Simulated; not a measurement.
Start from this file.

```yaml
crystal:
  lattice:
    - [4.37980, 0.00000, 0.00000]
    - [-2.18990, 3.79302, 0.00000]
    - [0.00000, 0.00000, 7.21620]
  atoms:
    - { symbol: Ga, position: [0.66667, 0.33333, 0.50035] }
    - { symbol: Ga, position: [0.33333, 0.66667, 0.00035] }
    - { symbol: Sb, position: [0.66667, 0.33333, 0.87455] }
    - { symbol: Sb, position: [0.33333, 0.66667, 0.37455] }
```

Work out the structure from the coordinates.

Answer. The material is GaSb. It belongs to space group P6_3mc (No. 186) and has a primitive hexagonal lattice. The arrangement is known as wurtzite. In the cell are 2 Ga, 2 Sb, which makes 2 formula units. About every Ga there are four Sb in a tetrahedral arrangement at 2.69 to 2.70 Å. Sb is linked to four Ga in a tetrahedral arrangement at 2.69 to 2.70 Å. The bonds build a three-dimensional framework.

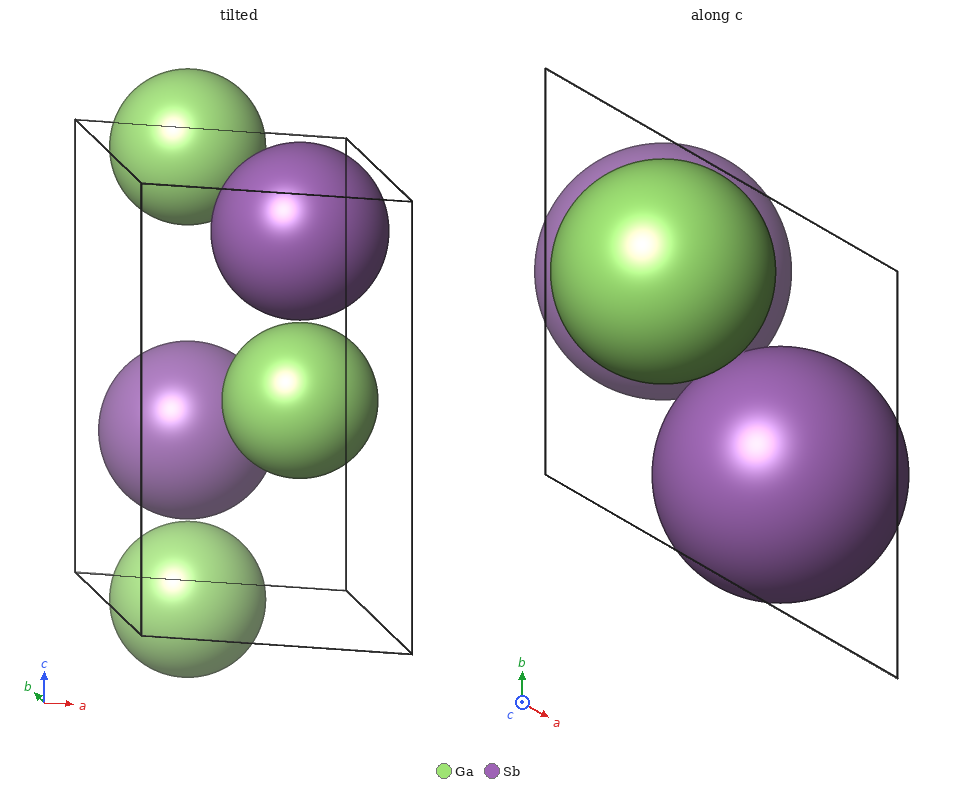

This space-filling model is shown slightly off an axis and along the c axis. The parallelepiped is the conventional unit cell.

The initial geometry was a structure listed in the Materials Project. Earlier steps of the study may have refined or changed the cell and positions. The program was used for an electronic-structure calculation on it.

A run of the PBE single point behind this (4 atoms in its input) needed 40 s of wall time on one thread of Arm Neoverse V2, with a peak memory of 0.6 GiB. Command: `dft run input.yaml --threads 1 --pin off --max-ram 2560MiB --backend cpu --events-out ev --progress --plain --runs-dir out`. The host was shared with other jobs. The program was a development build.
